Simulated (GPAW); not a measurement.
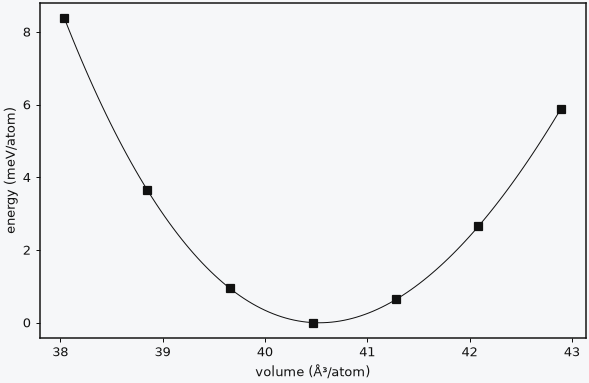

The figure shows the energy against volume.

Computed with GPAW 26.7.0: PAW DFT in plane waves, on a grid or in atomic orbitals, no spin polarisation; energies at scaled volumes of the given cell, shape and fractions fixed, counted from the fit's minimum, third-order Birch-Murnaghan fit. Level: r2SCAN.

Q: For which of these solids was it computed?
A. LiF, Fm-3m (No. 225)
B. MoS₂, P-6m2 (No. 187)
C. CsBr, Pm-3m (No. 221)

A: C, CsBr: energy from 0.00 meV/atom to 8.37 meV/atom, V0 40.53 Å³/atom, B0 15.4 GPa. The others give: MoS₂, energy from 0.05 meV/atom to 34.79 meV/atom, V0 50.81 Å³/atom, B0 52.2 GPa; LiF, energy from 0.05 meV/atom to 9.09 meV/atom, V0 8.212 Å³/atom, B0 75.9 GPa.

For CsBr, limits of the calculation: the fit and the printed pressures may not fully agree, or the minimum may lie near the end of the range.

For LiF, limits of the calculation: the fit and the printed pressures may not fully agree, or the minimum may lie near the end of the range.

For MoS₂, limits of the calculation: the fit and the printed pressures may not fully agree, or the minimum may lie near the end of the range; the atomic fractions, and in a volume scan the shape, are frozen while scaling, which makes layered, chain and framework solids too stiff.

Cost: 3 timed runs behind this (r2SCAN equation of state; inputs of 2 to 3 atoms) took 2.2 to 4.5 min of wall time each, on 1 to 4 threads or MPI ranks of various Arm Neoverse and Intel Xeon processors. The hosts were shared with other jobs.
